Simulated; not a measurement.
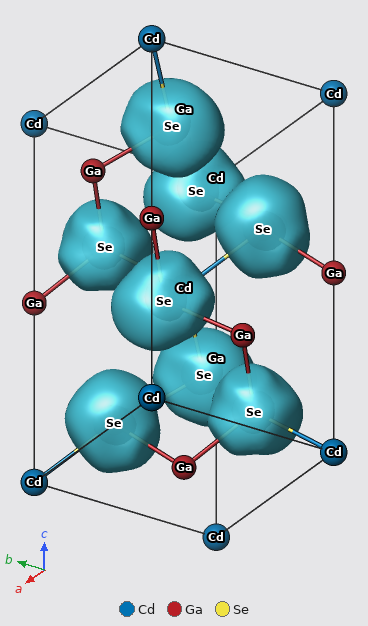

CdGa₂Se₄. Isosurface of the electron localisation function at 0.65 (cyan), seen at an oblique angle. Only the valence region is drawn (cores and ρ < 0.01 e/Å³ removed). Sticks mark near contacts.

Space group I-4; changed on purpose from its base cell (volume × 0.97, shape and atoms relaxed).

Computed with DFT PBE, scalar-relativistic, plane waves, PAW.

Core electrons are frozen (PAW), and the valence fields are smoothed inside the atomic spheres.

Question: Describe the localisation domains.

Answer: The ELF exceeds this value in eight regions on Se in which the atom's valence shell and bonds are merged, counted in one cell of 14 atoms. Any copies at cell faces, edges or corners count once. Along the contacts the grid gives the following. Ga–Se (2.44 Å): the ELF is about 0.70 at the midpoint. Cd–Se (2.66 Å): the ELF is about 0.40 at the midpoint and 0.15 at its lowest between the atoms.

Question: Does the calculation give a band gap?

Answer: It is gapped, with a Kohn–Sham gap of 1.4 eV at the computed k-points (the band edges may lie off the mesh, which would make the gap smaller).

Run time: the PBE fixed-volume relaxation behind this (7 atoms in its input) needed 3.9 min (wall time) on 2 threads of Arm Neoverse V1. The command was `dft run input.yaml --threads 2 --pin off --max-ram 5120MiB --backend cpu --events-out ev --progress --plain --runs-dir out`. The host was shared with other jobs. The program was a development build.
